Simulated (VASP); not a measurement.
YCo$_{4}$B

```
CELL_PARAMETERS angstrom
4.99235 0.00000 0.00000
-2.49617 4.32350 0.00000
0.00000 0.00000 3.50456
ATOMIC_POSITIONS crystal
Y 0.66667 0.33333 0.00000
Co 0.33333 0.66667 0.00000
Co 0.15770 0.31541 0.50000
Co 0.15770 0.84230 0.50000
Co 0.68459 0.84230 0.50000
B 0.00000 0.00000 0.00000
```

Space group P-6m2; a cell that goes back to a database of computed crystals (as listed there, or changed since), not necessarily the ambient phase; spin-polarised.

The calculation used VASP, Kohn-Sham DFT of a periodic cell, PBE, VASP PAW PBE potentials, recommended.

Predict the valence pseudo-density and spin density between the atoms.

Answer. Y–B (2.88 Å): ρ is about 0.16 e/Å³ halfway.
Y–Co (2.88 Å): the density is about 0.19 e/Å³ at the midpoint.
The largest spin moments sit on Co: +1.5 μB and +1.0 μB (×3) in one cell of 6 atoms, with smaller moments on Y (up to −0.23 μB): parallel moments on the main sites in this solution. The cell of the calculation (6 atoms) carries 4.2 μB of net spin moment.

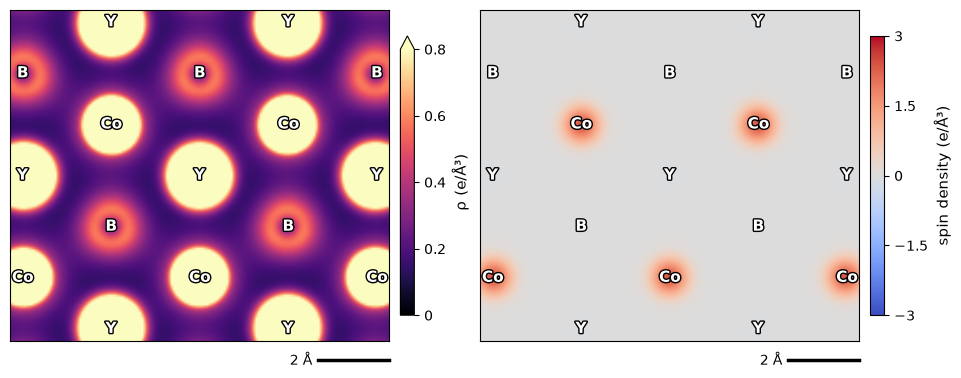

Computed valence pseudo-density and spin density on the (001) plane of the conventional cell, in this order. 

Core electrons are frozen (PAW), and the valence fields are smoothed inside the atomic spheres.

Time and hardware: the PBE single point behind this (6 atoms in its input) took 4.9 min on one MPI rank of Intel Xeon Platinum 8259CL (Skylake/Cascade Lake). The command was `mpirun -np 1 vasp_std > vasp.out`. The host was shared, so the time is rough.
